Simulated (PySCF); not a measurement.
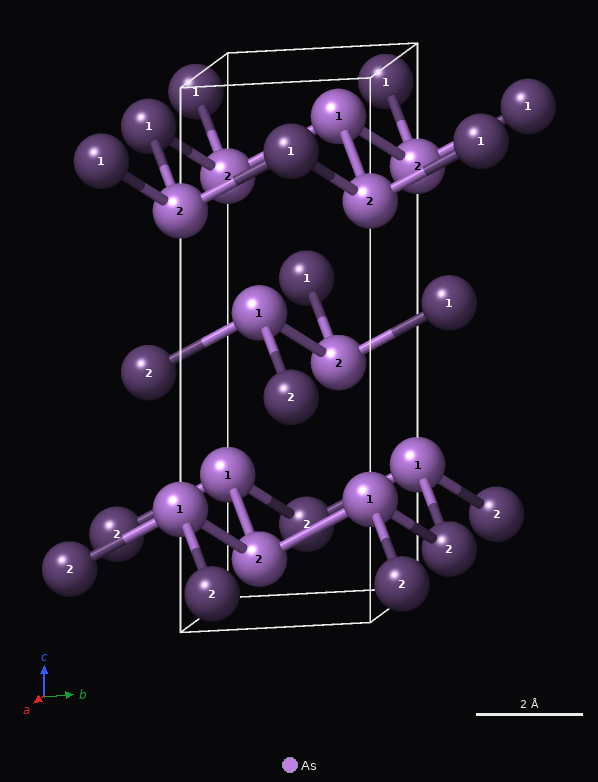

The input geometry (ball-and-stick view of the cell 3 times as large as that of the calculation, set on its symmetry axes, seen slightly off an axis; neighbours outside the cell are drawn fainter; atoms are numbered from 1 in the order of the input). An atom can appear more than once, as a periodic image.

# Density-of-states run, with input and output: As

System: As (R-3m, 2 atoms in the cell).
Method: Kohn-Sham DFT of a periodic cell in Gaussian orbitals, PBE, DZVP-MOLOPT-SR/GTH-PBE, no spin polarisation (PySCF 2.14.0).

The structure derives from an entry of the Crystallography Open Database. It belongs to a series of runs on one base structure; here: volume = 1.

**Input file**
```python
import json
import numpy as np
from pyscf.pbc import gto, scf, dft, df
from pyscf.pbc.tools import pyscf_ase
from ase.io import read

atoms = read('As.xyz')
cell = pyscf_ase.cell_from_ase(atoms)
cell.basis = 'DZVP-MOLOPT-SR-GTH-q5'
cell.pseudo = 'GTH-PBE-q5'
cell.ke_cutoff = 50  # hartree
cell.exp_to_discard = 0.02
cell.precision = 1e-08
cell.max_memory = 5880  # MB
cell.verbose = 4
cell.build()

res = {}
kpts = cell.make_kpts([7, 7, 7])
mf = dft.KRKS(cell, kpts, xc='pbe')
mf = mf.multigrid_numint()
mf = mf.smearing(sigma=0.00183747, method='fermi')  # hartree
mf.conv_tol = 1e-07
mf.max_cycle = 60

atoms.calc = pyscf_ase.PySCF(method=mf)
print('ASE energy = %.8f eV' % atoms.get_potential_energy())
mf = atoms.calc.method_scan
res.update(converged=bool(mf.converged), e_tot=mf.e_tot, nelec=cell.nelectron, nao=cell.nao, mesh=list(map(int, cell.mesh)), a=cell.lattice_vectors().tolist(), coords=cell.atom_coords().tolist(),
           mo_energy=[np.real(x).tolist() for x in mf.mo_energy], mo_occ=[np.real(x).tolist() for x in mf.mo_occ])
res.update(e_free=mf.e_free, e_zero=mf.e_zero)
res.update(kpts=cell.get_scaled_kpts(kpts).tolist())
res['parts'] = {k: float(np.real(v)) for k, v in mf.scf_summary.items() if np.isscalar(v)}
json.dump(res, open('results.json', 'w'))
if not mf.converged:
    raise SystemExit('SCF not converged')

print('levels (eV)')
for i, kp in enumerate(res['kpts'][:40]):
    print('k %7.4f %7.4f %7.4f  ' % tuple(kp), ' '.join('%.3f' % (x * 27.211386) for x in res['mo_energy'][i][:10]))

# Mulliken populations
dm, s = np.asarray(mf.make_rdm1()), np.asarray(mf.get_ovlp())
sites = cell.aoslice_by_atom()[:, 2:]
tot = np.einsum('kij,kji->i', dm, s).real / len(kpts)
res['mulliken'] = [cell.atom_charge(i) - tot[a0:a1].sum() for i, (a0, a1) in enumerate(sites)]
print('Mulliken charges', np.round(res['mulliken'], 5))

# density of states, Gaussians of 0.15 eV
e = np.asarray(mf.mo_energy).real.reshape(1, -1) * 27.211386
ef = mf.get_fermi()
ef = np.max(ef) * 27.211386
x = np.arange(-15, 10.01, 0.1) + round(ef, 1)
dos = np.exp(-((x[:, None, None] - e) / 0.15) ** 2 / 2).sum(-1).T / (0.15 * np.sqrt(2 * np.pi) * len(kpts)) * 2
res.update(dos_e=x.tolist(), dos=dos.tolist())
for a, b in zip(x[::5], dos.T[::5]):
    print('%8.2f' % a, ' '.join('%9.4f' % y for y in b))
res['done'] = True
json.dump(res, open('results.json', 'w'))
```

**File As.xyz**
```
2
Lattice="1.8807968987 1.0858785957 3.5140619945 -1.8807968987 1.0858785957 3.5140619945 0.0000000000 -2.1717571915 3.5140619945" Properties=species:S:1:pos:R:3 pbc="T T T"
As     0.0000000000      0.0000000000      2.3825340323
As     0.0000000000     -0.0000000001      8.1596519512
```

Run on 4 threads of Intel Xeon (Granite Rapids), 32 GiB of memory available, shared host.

Run as:
```bash
OMP_NUM_THREADS=4 python -u run.py > log
```

**Log**
```
Discarded 0 diffused primitive functions, 0 contracted functions

PySCF version 2.14.0

[INPUT] verbose = 4
[INPUT] num. atoms = 2
[INPUT] num. electrons = 10
[INPUT] charge = 0
[INPUT] spin (= nelec alpha-beta = 2S) = 0
[INPUT] symmetry False subgroup None
[INPUT] Mole.unit = angstrom
[INPUT] Symbol           X                Y                Z      unit          X                Y                Z       unit  Magmom
[INPUT]  1 As     0.000000000000   0.000000000000   2.382534032300 AA    0.000000000000   0.000000000000   4.502336803503 Bohr   0.0
[INPUT]  2 As     0.000000000000  -0.000000000100   8.159651951200 AA    0.000000000000  -0.000000000189  15.419507459541 Bohr   0.0

nuclear repulsion = -13.2967517672879
number of shells = 6
number of NR pGTOs = 72
number of NR cGTOs = 26
basis = DZVP-MOLOPT-SR-GTH-q5
ecp = {}
lattice vectors  a1 [3.554191034, 2.052013150, 6.640614754]
                 a2 [-3.554191034, 2.052013150, 6.640614754]
                 a3 [0.000000000, -4.104026301, 6.640614754]
dimension = 3
low_dim_ft_type = None
Cell volume = 290.59
exp_to_discard = 0.02
rcut = 24.62167193903601 (nimgs = [5 5 5])
precision = 1e-08
pseudo = GTH-PBE-q5
ke_cutoff = 50
    = [27 27 27] mesh (19683 PWs)
Create scanner for <class 'pyscf.pbc.scf.smearing.SmearingKRKS'>
Set new lattice vectors
[[ 1.8807969   1.0858786   3.51406199]
 [-1.8807969   1.0858786   3.51406199]
 [ 0.         -2.17175719  3.51406199]]
New geometry
   1 As     0.000000000000   0.000000000000   2.382534032300 AA    0.000000000000   0.000000000000   4.502336803503 Bohr
   2 As     0.000000000000  -0.000000000100   8.159651951200 AA    0.000000000000  -0.000000000189  15.419507459541 Bohr
Discarded 0 diffused primitive functions, 0 contracted functions

******** <class 'pyscf.scf.hf.SmearingKRKS_Scanner'> ********
method = SmearingKRKS_Scanner
initial guess = minao
damping factor = 0
level_shift factor = 0
DIIS = <class 'pyscf.scf.diis.CDIIS'>
diis_start_cycle = 1
diis_space = 8
diis_damp = 0
SCF conv_tol = 1e-07
SCF conv_tol_grad = None
SCF max_cycles = 60
direct_scf = True
direct_scf_tol = 1e-13

******** PBC SCF flags ********
N kpts = 343
Exchange divergence treatment (exxdiv) = ewald
    madelung (= occupied orbital energy shift) = 0.0621114583410229
    Total energy shift due to Ewald probe charge = -1/2 * Nelec*madelung = -0.310557291705
Smearing method = fermi
DF object = <pyscf.pbc.df.fft.FFTDF object>
XC functionals = pbe
small_rho_cutoff = 0
Uniform grid, mesh = [27 27 27]
Set gradient conv threshold to 0.000316228
nelec by numeric integration = 10.000000000000002
init E= -12.5754915813412
    sigma = 0.00183747  Optimized mu = 0.290609418661  entropy = 0.0483002030839
nelec by numeric integration = 10.000000000000005
    Total E(T) = -12.6199449182817  Free energy = -12.6200336684559  E0 = -12.6199892933688
cycle= 1 E= -12.6199449182817  delta_E= -0.0445  |g|= 0.622  |ddm|= 43.3
    sigma = 0.00183747  Optimized mu = 0.281592307  entropy = 0.0498859079541
nelec by numeric integration = 10.000000000000004
    Total E(T) = -12.620385850724  Free energy = -12.6204775145833  E0 = -12.6204316826536
cycle= 2 E= -12.620385850724  delta_E= -0.000441  |g|= 0.456  |ddm|= 4.58
    sigma = 0.00183747  Optimized mu = 0.28379730667  entropy = 0.0490317804002
nelec by numeric integration = 10.000000000000005
    Total E(T) = -12.6208921703275  Free energy = -12.6209822647531  E0 = -12.6209372175403
cycle= 3 E= -12.6208921703275  delta_E= -0.000506  |g|= 0.0347  |ddm|=  2.1
    sigma = 0.00183747  Optimized mu = 0.283999481198  entropy = 0.0491301025323
nelec by numeric integration = 10.000000000000005
    Total E(T) = -12.6208951347455  Free energy = -12.620985409835  E0 = -12.6209402722903
cycle= 4 E= -12.6208951347455  delta_E= -2.96e-06  |g|= 0.000473  |ddm|= 0.171
    sigma = 0.00183747  Optimized mu = 0.28398642365  entropy = 0.0491299086569
nelec by numeric integration = 10.000000000000005
    Total E(T) = -12.6208951357559  Free energy = -12.6209854104891  E0 = -12.6209402731225
cycle= 5 E= -12.6208951357559  delta_E= -1.01e-09  |g|= 1.69e-05  |ddm|= 0.00292
    sigma = 0.00183747  Optimized mu = 0.283986419865  entropy = 0.0491298936639
```

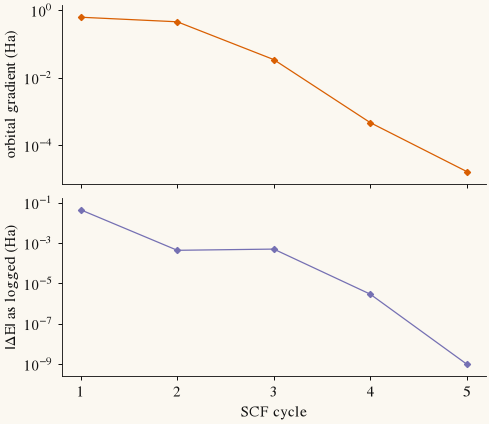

Convergence of the self-consistent field: orbital gradient and size of the energy change against the SCF cycle. The residual falls at every step.

```
nelec by numeric integration = 10.000000000000007
    Total E(T) = -12.6208951357845  Free energy = -12.6209854104902  E0 = -12.6209402731374
Extra cycle  E= -12.6208951357845  delta_E= -2.86e-11  |g|= 5.84e-06  |ddm|= 0.000135
converged SCF energy = -12.6208951357845
ASE energy = -343.43204946 eV
levels (eV)
k  0.0000  0.0000  0.0000   -7.390 1.831 5.333 5.653 5.653 9.281 10.611 10.611 15.118 15.118
k  0.0000  0.0000  0.1429   -7.136 0.941 5.130 5.443 5.716 9.568 10.260 10.406 14.217 14.904
k  0.0000  0.0000  0.2857   -6.335 -0.979 4.841 5.063 6.331 8.650 9.415 9.715 15.287 15.609
k  0.0000  0.0000  0.4286   -5.111 -2.933 4.817 4.848 6.994 7.715 8.296 9.174 16.874 18.045
k  0.0000  0.0000  0.5714   -5.111 -2.933 4.817 4.848 6.994 7.715 8.296 9.174 16.874 18.045
k  0.0000  0.0000  0.7143   -6.335 -0.979 4.841 5.063 6.331 8.650 9.415 9.715 15.287 15.609
k  0.0000  0.0000  0.8571   -7.136 0.941 5.130 5.443 5.716 9.568 10.260 10.406 14.217 14.904
k -0.0000  0.1429  0.0000   -7.136 0.941 5.130 5.443 5.716 9.568 10.260 10.406 14.217 14.904
k -0.0000  0.1429  0.1429   -7.078 0.830 4.551 5.094 6.584 9.149 9.920 11.178 14.499 15.551
k -0.0000  0.1429  0.2857   -6.492 -0.411 3.982 4.506 6.470 9.090 10.381 10.903 13.690 16.198
k -0.0000  0.1429  0.4286   -5.425 -2.201 3.651 4.178 6.071 9.272 9.730 10.503 14.671 17.720
k -0.0000  0.1429  0.5714   -4.515 -3.372 3.333 4.666 6.027 8.691 8.905 10.806 16.655 17.740
k  0.0000  0.1429  0.7143   -5.677 -1.852 3.494 5.344 6.141 8.351 8.787 11.131 14.819 16.497
k  0.0000  0.1429  0.8571   -6.657 -0.127 4.282 5.634 5.834 8.948 9.529 10.829 13.869 15.666
k -0.0000  0.2857  0.0000   -6.335 -0.979 4.841 5.063 6.331 8.650 9.415 9.715 15.287 15.609
k -0.0000  0.2857  0.1429   -6.492 -0.411 3.982 4.506 6.470 9.090 10.381 10.903 13.690 16.198
k -0.0000  0.2857  0.2857   -6.144 -0.608 3.100 4.173 5.126 9.747 10.945 12.206 14.717 17.071
k  0.0000  0.2857  0.4286   -5.342 -1.656 2.413 3.689 4.571 10.431 11.753 12.306 13.638 18.999
k -0.0000  0.2857  0.5714   -4.224 -3.081 1.843 4.017 4.595 10.509 10.883 13.079 13.999 17.421
k  0.0000  0.2857  0.7143   -4.583 -2.904 2.132 4.968 5.034 9.431 9.454 12.853 15.142 16.916
k -0.0000  0.2857  0.8571   -5.677 -1.852 3.494 5.344 6.141 8.351 8.787 11.131 14.819 16.497
k -0.0000  0.4286  0.0000   -5.111 -2.933 4.817 4.848 6.994 7.715 8.296 9.174 16.874 18.045
k -0.0000  0.4286  0.1429   -5.425 -2.201 3.651 4.178 6.071 9.272 9.730 10.503 14.671 17.720
k -0.0000  0.4286  0.2857   -5.342 -1.656 2.413 3.689 4.571 10.431 11.753 12.306 13.638 18.999
k -0.0000  0.4286  0.4286   -4.935 -1.830 1.898 3.607 3.659 9.358 13.061 14.248 15.206 18.361
k -0.0000  0.4286  0.5714   -4.456 -2.404 1.506 3.668 3.692 10.306 12.354 13.842 14.765 18.811
k -0.0000  0.4286  0.7143   -4.224 -3.081 1.843 4.017 4.595 10.509 10.883 13.079 13.999 17.421
k  0.0000  0.4286  0.8571   -4.515 -3.372 3.333 4.666 6.027 8.691 8.905 10.806 16.655 17.740
k -0.0000  0.5714  0.0000   -5.111 -2.933 4.817 4.848 6.994 7.715 8.296 9.174 16.874 18.045
k -0.0000  0.5714  0.1429   -4.515 -3.372 3.333 4.666 6.027 8.691 8.905 10.806 16.655 17.740
k -0.0000  0.5714  0.2857   -4.224 -3.081 1.843 4.017 4.595 10.509 10.883 13.079 13.999 17.421
k -0.0000  0.5714  0.4286   -4.456 -2.404 1.506 3.668 3.692 10.306 12.354 13.842 14.765 18.811
k -0.0000  0.5714  0.5714   -4.935 -1.830 1.898 3.607 3.659 9.358 13.061 14.248 15.206 18.361
k -0.0000  0.5714  0.7143   -5.342 -1.656 2.413 3.689 4.571 10.431 11.753 12.306 13.638 18.999
k  0.0000  0.5714  0.8571   -5.425 -2.201 3.651 4.178 6.071 9.272 9.730 10.503 14.671 17.720
k -0.0000  0.7143 -0.0000   -6.335 -0.979 4.841 5.063 6.331 8.650 9.415 9.715 15.287 15.609
k -0.0000  0.7143  0.1429   -5.677 -1.852 3.494 5.344 6.141 8.351 8.787 11.131 14.819 16.497
k -0.0000  0.7143  0.2857   -4.583 -2.904 2.132 4.968 5.034 9.431 9.454 12.853 15.142 16.916
k -0.0000  0.7143  0.4286   -4.224 -3.081 1.843 4.017 4.595 10.509 10.883 13.079 13.999 17.421
k -0.0000  0.7143  0.5714   -5.342 -1.656 2.413 3.689 4.571 10.431 11.753 12.306 13.638 18.999
Mulliken charges [ 0. -0.]
   -7.30    0.1245
   -6.80    0.3030
   -6.30    0.5473
   -5.80    0.5510
   -5.30    0.7612
   -4.80    0.7922
   -4.30    0.5749
   -3.80    0.0841
   -3.30    0.4366
   -2.80    0.5546
   -2.30    0.8110
   -1.80    0.8427
   -1.30    0.3744
   -0.80    0.1563
   -0.30    0.3218
    0.20    0.0299
    0.70    0.1156
    1.20    0.0532
    1.70    0.9596
    2.20    0.6656
    2.70    0.9552
    3.20    0.9872
    3.70    1.4027
    4.20    1.5681
    4.70    1.4475
    5.20    1.2683
    5.70    0.9940
    6.20    0.9091
    6.70    0.6631
    7.20    0.4137
    7.70    0.2110
    8.20    0.2765
    8.70    1.6136
    9.20    1.7314
    9.70    1.3061
   10.20    1.3843
   10.70    1.0903
   11.20    0.9883
   11.70    1.2209
   12.20    0.8860
   12.70    0.4033
   13.20    0.3129
   13.70    1.1176
   14.20    0.6871
   14.70    1.7312
   15.20    1.0920
   15.70    0.8020
   16.20    0.9030
   16.70    0.7359
   17.20    1.0314
   17.70    1.0497
```

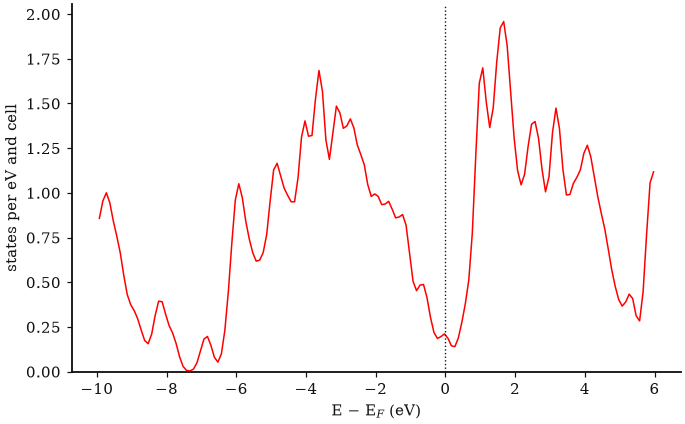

Density of states from the levels on the mesh of the run, whose fine structure reflects that mesh, with energies from the Fermi level of the run. At the top of the window the curve may fall because the computed bands end.

**Key numbers**

| quantity | value |
| --- | --- |
| outcome | converged |
| space group (tolerance 0.01 Å) | R-3m (166) |
| electrons treated | 10 |
| free energy | −343.4345 eV |
| total energy | −343.4321 eV |
| Fermi energy | 7.728 eV |
| gap on the k-point mesh | none (metallic) |
| wall time | 36 s (CPU time 2.1 min) |
| peak memory | 2.8 GiB |
